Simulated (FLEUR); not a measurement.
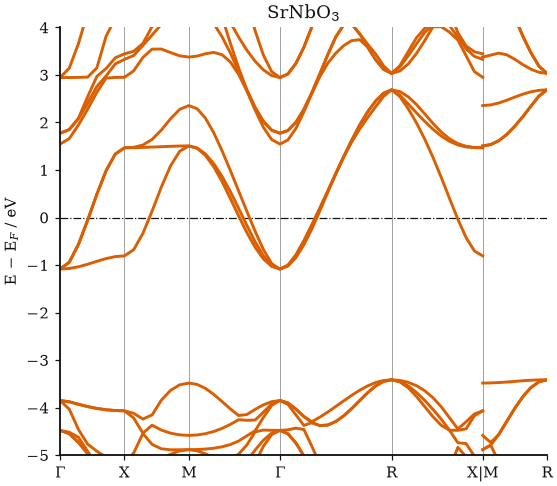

What does this figure show?

Band structure of cubic perovskite-type SrNbO3, space group Pm-3m (No. 221), 5 atoms in the cell (cubic a = 4.070 Å). FLEUR MaX-R8.1 (later development tree); LDA, all-electron, no spin polarisation, no spin-orbit coupling, 7×7×7 k mesh, Fermi-Dirac smearing of 0.05 eV. Energies are counted from the Fermi level.

A metal: 3 bands cross the Fermi level along this path. Bands cross the Fermi level on Γ–X, X–M, M–Γ, Γ–R and R–X, and not on M–R. At Γ the nearest levels lie 1.08 eV below and 1.54 eV above the Fermi level.

An odd number of electrons without spin polarisation forces a metal. The cell comes from a database of computed structures, and whether it is the stable form of this composition wasn't checked. Bands are joined in order of energy, so crossings between the computed points show as kinks or gaps.

The LDA band structure behind this (5 atoms in its input) took 5.3 min of wall time on one thread of Arm Neoverse V2. Command: `inpgen -f crystal.txt -profile fastHighL; fleur_MPI; fleur_MPI (bands)`. The host was shared with other jobs.
